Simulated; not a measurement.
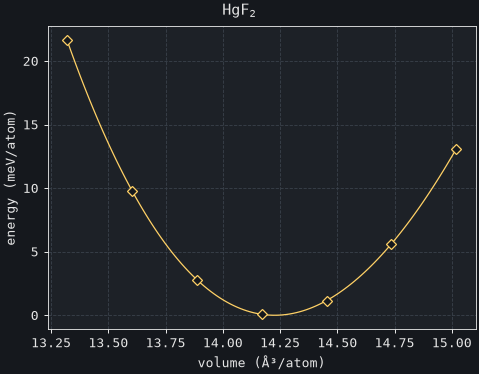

The plot gives the computed energy against volume for HgF₂, space group Fm-3m (No. 225).

Cell as given: a = 3.917 Å, b = 3.917 Å, c = 3.917 Å, α = 60.00°, β = 60.00°, γ = 60.00°; 3 atoms.

Method: plane-wave DFT, no spin polarisation; energies at scaled volumes of the given cell, shape and fractions fixed, counted from the fit's minimum, third-order Birch-Murnaghan fit. Level: r2SCAN.

```csv
setting,value
k mesh,8×8×8
occupations,Fermi–Dirac
smearing width,0.05 eV
potentials,built-in PAW
wave cutoff,500 eV
density cutoff,2000 eV
```

This calculation gives: equilibrium volume 14.23 Å³/atom and bulk modulus 106 GPa.

Now the level changes from r2SCAN to PBE. The second calculation uses wave cutoff 420.0 eV. Predict the effect.

The equilibrium volume rises from 14.23 to 14.98 Å³/atom (+5.3 %) and the bulk modulus falls from 106 to 86 GPa (−19 %).

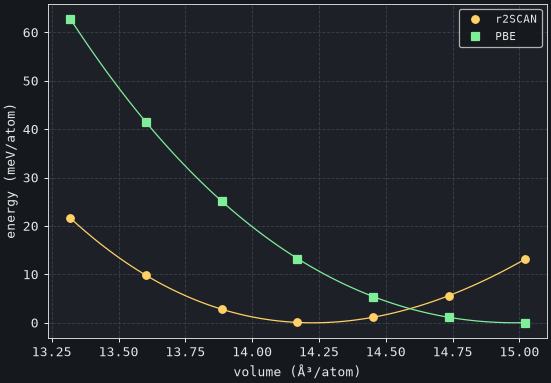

The two results together.

For r2SCAN, limits of the calculation: spin-orbit coupling left out, heavy elements.

For PBE, limits of the calculation: the fit and the printed pressures may not fully agree, or the minimum may lie near the end of the range; spin-orbit coupling left out, heavy elements.

V0 and the bulk modulus come from third-order Birch–Murnaghan fits.

Wall-clock times with 3 atoms in the input: PBE single point (7 runs), 1.4 to 2 s each; r2SCAN single point (7 runs), 1.5 to 1.7 s each; PBE equation of state, 10 s; r2SCAN equation of state, 11 s. They ran on 2 threads of Arm Neoverse N1 or Intel Xeon Platinum 8488C (Sapphire Rapids). This isn't a like-for-like benchmark. The hosts were shared with other jobs. The program was a development build.
